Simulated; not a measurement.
System: Na₂HgO₂, space group I4/mmm (No. 139), 5 atoms in the cell.

```cif
data_structure
_symmetry_space_group_name_H-M 'I4/mmm'
_symmetry_Int_Tables_number 139
_cell_length_a 3.4163
_cell_length_b 3.4163
_cell_length_c 13.3128
_cell_angle_alpha 90.000
_cell_angle_beta 90.000
_cell_angle_gamma 90.000
_cell_volume 155.37
loop_
_atom_site_label
_atom_site_type_symbol
_atom_site_symmetry_multiplicity
_atom_site_Wyckoff_symbol
_atom_site_fract_x
_atom_site_fract_y
_atom_site_fract_z
_atom_site_occupancy
Na1 Na 4 e 0.50000 0.50000 0.82500 1
O1 O 4 e 0.50000 0.50000 0.64800 1
Hg1 Hg 2 a 0.00000 0.00000 0.00000 1
```

Method: DFT with PBEsol, PAW plane waves, spin-orbit coupling, 6×6×6 k mesh, 420 eV cutoff.

Predict the main features of the band structure. The path is Γ–X–P–N–Γ–M–S–S0–Γ–X–R.

The material is gapped. The gap along this path is 1.69 eV and indirect, from the valence-band top at M to the conduction-band bottom between S and S0; the smallest direct gap is 1.82 eV, at S. The top valence band spans 0.8 eV and the lowest conduction band 1.6 eV. The direct gaps are 2.00 eV at Γ, 1.82 eV at S and 1.82 eV at S0.

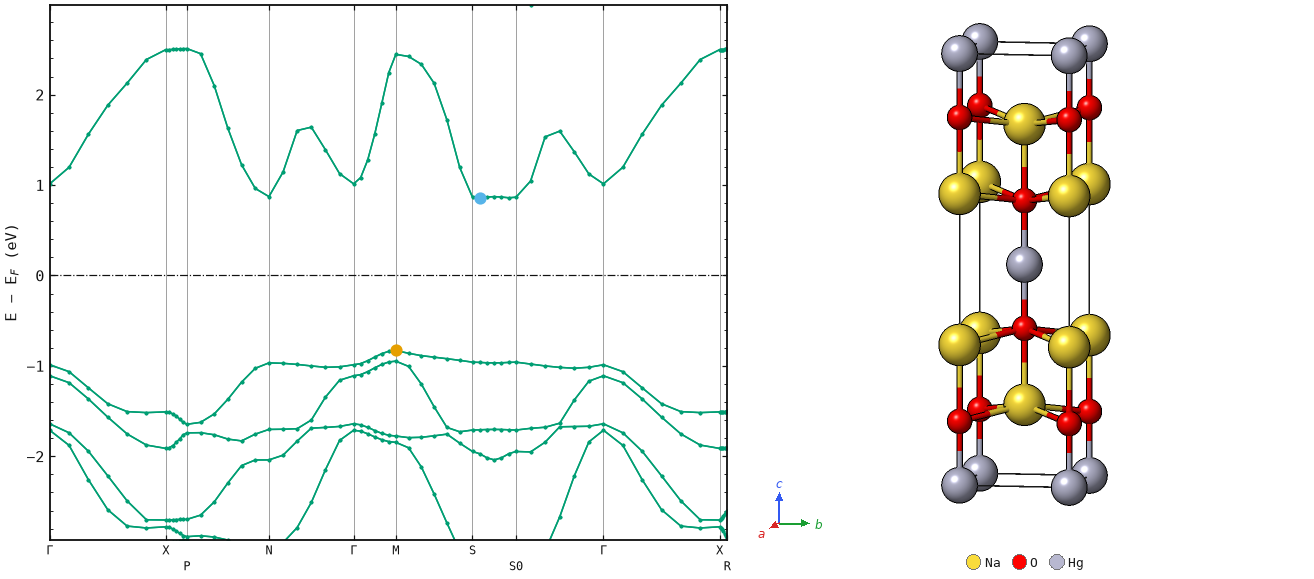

Band structure, beside the structure. Energies are counted from the Fermi level. The path runs straight from each named point to the next. The path has few k points, so lines between them are rough.

Time and hardware: the run behind this (5 atoms in its input) took 51 s of wall time on 2 threads (processor not recorded). The program was a development build.
